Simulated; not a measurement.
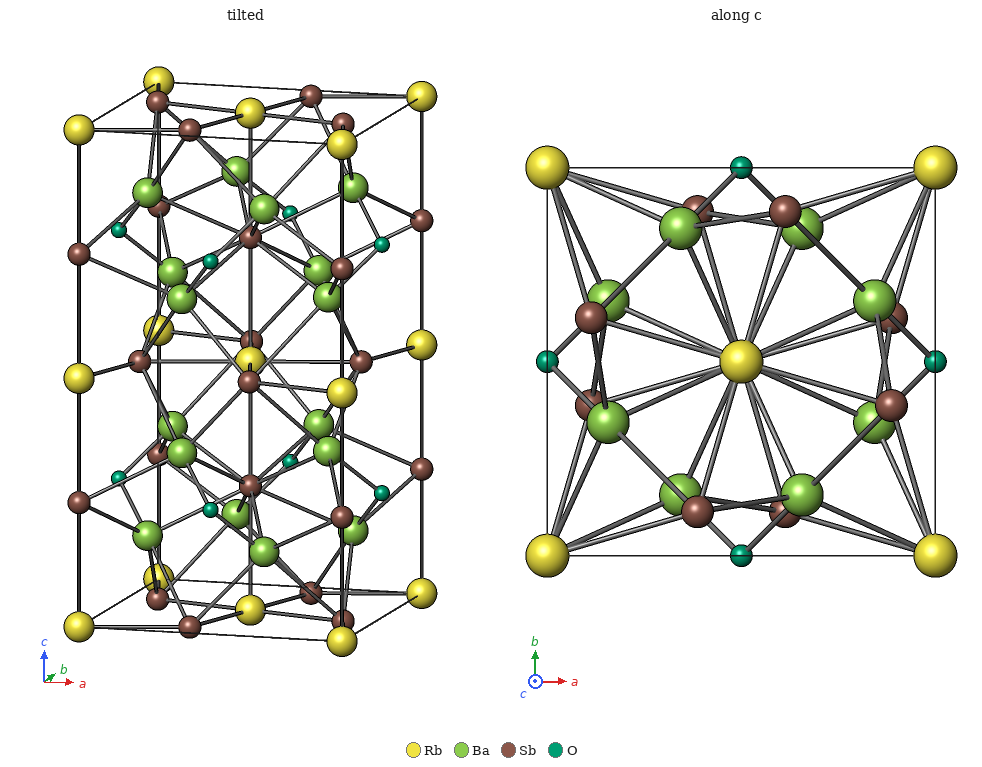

An orthographic ball-and-stick view of the structure, slightly off an axis and along the c axis. Lines trace the edges of the conventional unit cell.

RbBa4Sb3O, space group I4/mcm (No. 140), a = 9.025 Å, b = 9.025 Å, c = 16.602 Å, α = 90.00°, β = 90.00°, γ = 90.00°. The structure comes from a structure listed in the Materials Project. Earlier steps of the study may have refined or changed the cell and positions. It was run through an electronic-structure code as a DFT input.

This one geometry was computed with an electronic-structure code (DFT, plane waves, PAW) at five levels of theory: PBE, PBE with spin-orbit coupling, PBE0, HSE06 and r2SCAN. It was relaxed beforehand with r2SCAN.

Question: How does the band gap change with the level of theory?

Answer: PBE with spin-orbit coupling: a gap of 0.93 eV, indirect; PBE: a gap of 0.96 eV, indirect; r2SCAN: a gap of 1.21 eV, indirect; HSE06: a gap of 1.56 eV, indirect; PBE0: a gap of 2.22 eV, indirect.

Question: Collect the results in a table.

Answer:
| level | cutoff (eV) | k-mesh of the run's cell | gap (eV) | pressure (GPa) |
| --- | --- | --- | --- | --- |
| PBE | 420 | 4×4×4 | 0.96 | 0.3 |
| PBE with spin-orbit coupling | 420 | 4×4×4 | 0.93 | 0.3 |
| PBE0 | 420 | 2×2×2 | 2.22 | -0.2 |
| HSE06 | 420 | 2×2×2 | 1.56 | -0.2 |
| r2SCAN | 500 | 4×4×4 | 1.21 | 0.0 |

Gaps are taken on the k-mesh, the band path or extra points of each run.

Cost: 5 timed runs behind this (inputs of 18 atoms) took 6.7 to 97 s of wall time each (median 9.1 s), on one NVIDIA H100 GPU, with 4 threads of AMD EPYC 7R13 (Zen 3). Among them: PBE band structure, 6.7 s; r2SCAN single point, 6.8 s; PBE0 single point, 93 s; HSE06 single point, 97 s. This isn't a like-for-like benchmark. The hosts were shared with other jobs. The program was a development build.
